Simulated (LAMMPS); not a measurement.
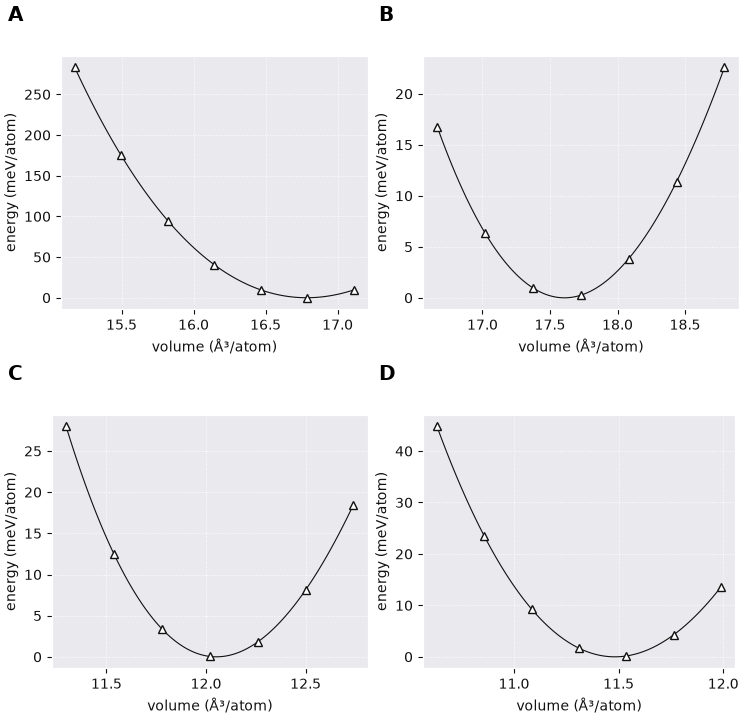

Each panel shows the energy against volume for one of these solids: Fe, Im-3m (No. 229); GaN, P6_3mc (No. 186); MoS₂, R3m (No. 160); P, R-3m (No. 166).

Method: interatomic potential or force field; energies at scaled volumes of the given cell, shape and fractions fixed unless a setting frees them, counted from the fit's minimum, third-order Birch-Murnaghan fit (LAMMPS 22 Jul 2025 update 4).

Q: Match the panels to the solids.

A: A is P (energy from 0 meV/atom to 283 meV/atom, V0 16.79 Å³/atom, B0 497 GPa); B is MoS₂ (energy from 0.25 meV/atom to 22.58 meV/atom, V0 17.61 Å³/atom, B0 99.1 GPa); C is Fe (energy from 0.05 meV/atom to 27.98 meV/atom, V0 12.05 Å³/atom, B0 168 GPa); D is GaN (energy from 0.16 meV/atom to 44.78 meV/atom, V0 11.48 Å³/atom, B0 206 GPa).

For GaN, limits of the calculation: the atomic fractions, and in a volume scan the shape, are frozen while scaling, which makes layered, chain and framework solids too stiff.

For MoS₂, limits of the calculation: made for monolayers no interlayer binding; the atomic fractions, and in a volume scan the shape, are frozen while scaling, which makes layered, chain and framework solids too stiff.

For P, limits of the calculation: UFF without charges types by coordination; cell outside the fitted systems; the method fails on this cell; the atomic fractions, and in a volume scan the shape, are frozen while scaling, which makes layered, chain and framework solids too stiff.

Cost: 4 timed runs behind this took 0.08 to 0.14 s of wall time each, on one thread of Arm Neoverse V1 or Arm Neoverse V2. Launch command: `lmp -in in.lammps -log none -nocite`. The hosts were shared with other jobs.
